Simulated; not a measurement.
System: CsTlCl3.

Space group Fm-3m. Spin-orbit coupling, left out here, splits and shifts the levels of such heavy elements, by tenths of an eV up to several eV. The cell comes from a database of computed structures, not from a measurement.

```xyz
40
Lattice="11.1716 0.0000 0.0000 0.0000 11.1716 0.0000 0.0000 0.0000 11.1716" Properties=species:S:1:pos:R:3 pbc="T T T"
Cs    8.3787    2.7929    2.7929
Cs    2.7929    8.3787    2.7929
Cs    2.7929    2.7929    8.3787
Cs    8.3787    8.3787    8.3787
Cs    2.7929    2.7929    2.7929
Cs    8.3787    8.3787    2.7929
Cs    8.3787    2.7929    8.3787
Cs    2.7929    8.3787    8.3787
Tl    5.5858    0.0000    0.0000
Tl    0.0000    5.5858    0.0000
Tl    0.0000    0.0000    5.5858
Tl    5.5858    5.5858    5.5858
Tl    0.0000    0.0000    0.0000
Tl    5.5858    5.5858    0.0000
Tl    5.5858    0.0000    5.5858
Tl    0.0000    5.5858    5.5858
Cl    2.6063    0.0000    0.0000
Cl    8.1921    5.5858    0.0000
Cl    8.1921    0.0000    5.5858
Cl    2.6063    5.5858    5.5858
Cl    0.0000    0.0000    2.6063
Cl    5.5858    5.5858    2.6063
Cl    5.5858    0.0000    8.1921
Cl    0.0000    5.5858    8.1921
Cl    8.5653    0.0000    0.0000
Cl    2.9795    5.5858    0.0000
Cl    2.9795    0.0000    5.5858
Cl    8.5653    5.5858    5.5858
Cl    0.0000    2.6063    0.0000
Cl    5.5858    8.1921    0.0000
Cl    5.5858    2.6063    5.5858
Cl    0.0000    8.1921    5.5858
Cl    5.5858    2.9795    0.0000
Cl    0.0000    8.5653    0.0000
Cl    0.0000    2.9795    5.5858
Cl    5.5858    8.5653    5.5858
Cl    5.5858    0.0000    2.9795
Cl    0.0000    5.5858    2.9795
Cl    0.0000    0.0000    8.5653
Cl    5.5858    5.5858    8.5653
```

All numbers below come from an electronic-structure code, DFT PBE, scalar-relativistic, plane waves, PAW.

Q: What makes up the frontier states of this crystal?

A: It is gapped, with a Kohn–Sham gap of 1.0 eV at the computed k-points. The top of the valence band: Cl 3p (60 %) and Tl 6s (35 %) by Löwdin projection on a minimal orbital set; in space Cl about 70 %, Tl about 30 % and Cs little. The bottom of the conduction band: Cl 3p (45 %), Tl 6s (40 %) and Tl 6p (10 %) by Löwdin projection on a minimal orbital set; in space Cl about 65 %, Tl about 35 % and Cs little.

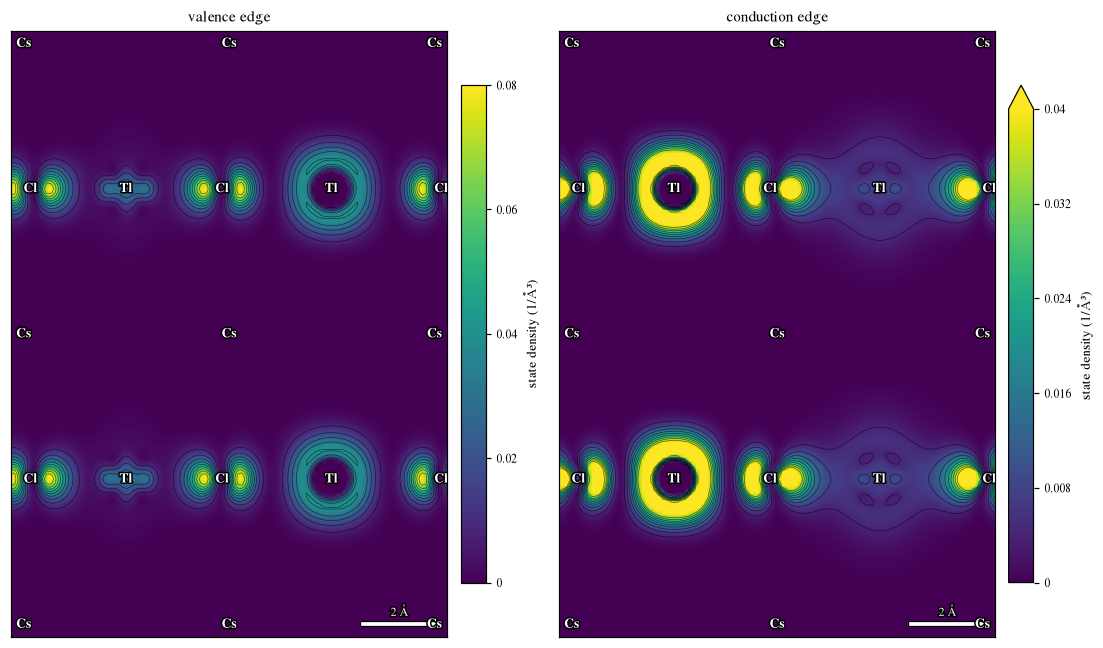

Computed densities of these states (windows −0.6 to 0.0 eV and +1.0 to +1.6 eV about the valence-band maximum) on the (011) plane of the conventional cell.

In a PAW calculation such maps are meaningful between the atoms, not at the nuclei.

The run took 11 s on 2 threads of Arm Neoverse N1 (shared host), peak memory 0.65 GiB.
